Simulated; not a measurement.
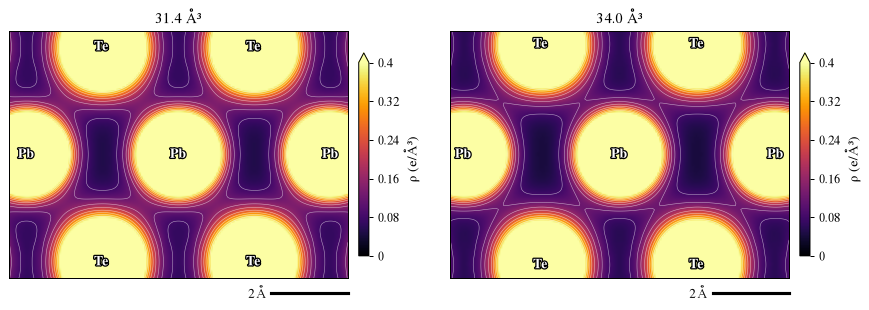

TePb. The valence electron density of cells scaled evenly to different volumes (given per atom above each panel), on the (11̄0) plane of each (indices in the axes of the cell below), at one length scale and on one colour scale.

A structure from a database of computed crystals, not necessarily the ambient phase.

These are results of Kohn-Sham DFT of a periodic cell, PBE, built-in PAW, not measurements.

The largest cell:

```xyz
2
Lattice="4.0808 0.0000 0.0000 0.0000 4.0808 0.0000 0.0000 0.0000 4.0808" Properties=species:S:1:pos:R:3 pbc="T T T"
Pb    0.0000    0.0000    0.0000
Te    2.0404    2.0404    2.0404
```

| volume (Å³/atom) | Te–Pb contact in the plane (Å) | ρ at its midpoint (e/Å³) | pressure (GPa) | 
| --- | --- | --- | --- |
| 31.41 | 3.443 | 0.142 | 0.8 | 
| 33.34 | 3.512 | ? | ? | 
| 33.98 | 3.534 | 0.124 | −2.1 | 

Question: Estimate the missing row, and compare with the calculation.

Answer: Over the known rows ln ρ falls by 1.49 per Å of Te–Pb distance (the line through the two), which gives 0.128 e/Å³ at 3.512 Å; the calculation gives 0.128 e/Å³. For the pressure, a straight line in volume between the neighbouring rows gives −1.4 GPa; the calculation gives −1.5.

Time and hardware: 3 timed runs behind this (PBE single point; inputs of 2 atoms) took 1.7 to 1.8 s of wall time each, on one thread of Intel Xeon at 2.3 GHz. Launch command: `dft run input.yaml --threads 1 --pin off --max-ram 3584MiB --backend cpu --events-out ev --progress --plain --runs-dir out`. The hosts were shared, so the times are rough. The program was a development build.
